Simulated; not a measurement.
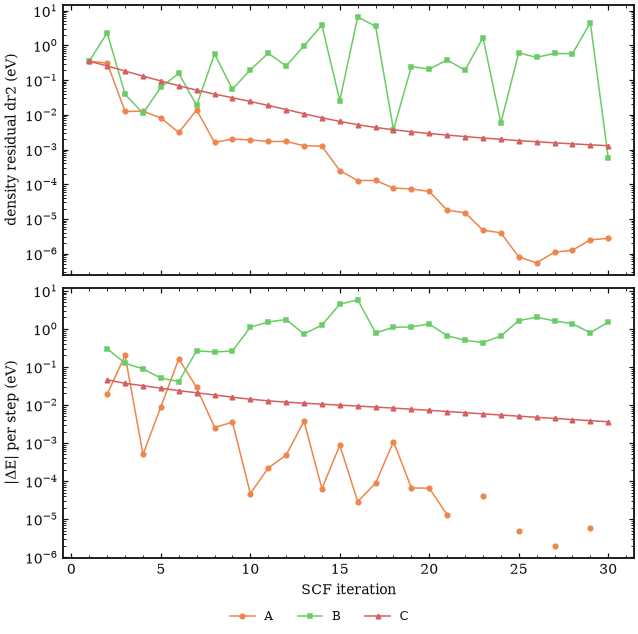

The same cell was run with different SCF settings; each curve is one run.
System: Fe (Fm-3m, 1 atom in the cell).
Method: DFT, PBE+U, PAW, plane waves, scalar-relativistic; cutoff 420 eV, 11×11×11 k-mesh, Gaussian smearing of 0.1 eV, collinear spins, U = 5.3 eV on Fe d.
Iteration limit: 30.

A: Anderson, beta 0.02, history 4, no preconditioner
B: Anderson, beta 1.0, history 2, no preconditioner
C: linear mixing, beta 0.05, no preconditioner

Question: Which runs converged, and in how many iterations?

Answer: Run A stopped unconverged after 30 (slow, uneven descent). Run B stopped unconverged after 30 (irregular wandering). Run C stopped unconverged after 30 (slow but unfinished convergence).

Timing: 3 timed runs behind this (all unconverged or failed) lasted 2.6 to 4.5 s of wall time each, on 2 threads (processor not recorded). The program was a development build.
